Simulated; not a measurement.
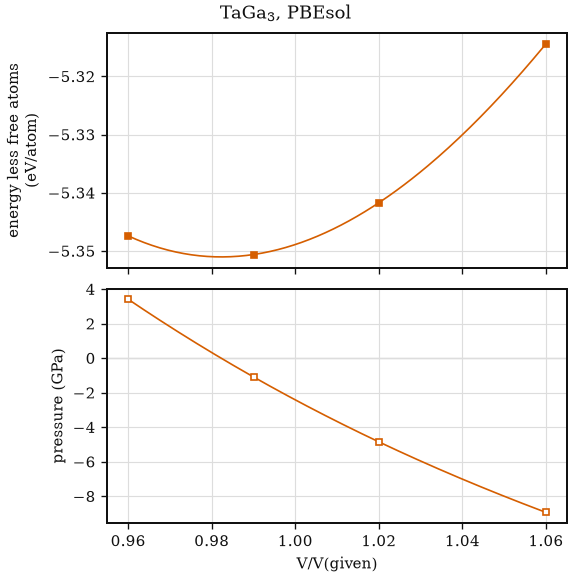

How it was computed, with an electronic-structure code: periodic Kohn-Sham DFT of a crystal at fixed atoms, scaled to the stated factor times the given cell; pressure positive in compression, energy less spherical unpolarised free atoms. Level: PBEsol.

method all-electron LAPW; relativity scalar; k mesh 14×14×14; occupations Fermi–Dirac; smearing width 0.05 eV; basis error target 1 (meV/atom); nucleus Gaussian.

Cell as given: a = 5.113 Å, b = 5.113 Å, c = 5.113 Å, α = 136.42°, β = 136.42°, γ = 63.33°; 4 atoms.

**Figure.** Energy less free atoms and pressure against V/V(given) for TaGa₃, space group I4/mmm (No. 139).

V(given) is 15.68 Å³/atom.

The energy less free atoms is −5.3474 eV/atom at V/V(given) 0.96 and −5.3144 eV/atom at 1.06; the lowest computed point is at V/V(given) 0.99 (−5.3506 eV/atom). The pressure falls from 3.4 GPa at V/V(given) 0.96 to −8.9 GPa at 1.06, and changes sign near 0.98.

Caveats: no spin-orbit coupling on heavy atoms; shape and atomic fractions are frozen while scaling, which makes layered, chain and framework solids too stiff.

One of the inputs:
```
crystal:
  lattice:
    - [-1.9105699028, 1.9105699028, 4.380822032]
    - [1.9105699028, -1.9105699028, 4.380822032]
    - [1.9105699028, 1.9105699028, -4.380822032]
  atoms:
    - { symbol: Ta, position: [0.0, 0.0, 0.0] }
    - { symbol: Ga, position: [0.75, 0.25, 0.5] }
    - { symbol: Ga, position: [0.25, 0.75, 0.5] }
    - { symbol: Ga, position: [0.5, 0.5, 0.0] }
kpoints:
  mp_grid: { grid: [14, 14, 14] }
  band_path:
    path:
      - [0.0, 0.0, 0.0]
      - [0.0, 0.0, 0.5]
      - [0.25, 0.25, 0.25]
      - [0.0, 0.5, 0.0]
      - [0.0, 0.0, 0.0]
      - [0.5, 0.5, -0.5]
      - [0.2975504522, 0.7024495478, -0.2975504522]
      - [-0.2975504522, 0.2975504522, 0.2975504522]
      - [0.0, 0.0, 0.0]
    npoints: 5
scf:
  occupations: { method: fermi_dirac, width: 0.05 }
hamiltonian:
  xc: pbesol
  pseudopotentials: { kind: all_electron, lapw: { basis_error: 0.001 } }
output:
  forces: true
  stress: true
  eigenvalues: true
```

Run as:
```bash
dft run input.yaml --threads 1 --pin off --max-ram 4096MiB --backend cpu --events-out ev --progress --plain --runs-dir out
```

Run times: 4 timed runs behind this (inputs of 4 atoms) took 4.8 to 4.9 min of wall time each, on one thread of Intel Xeon Platinum 8259CL (Skylake/Cascade Lake). The hosts were shared, so the times are rough. The program was a development build.
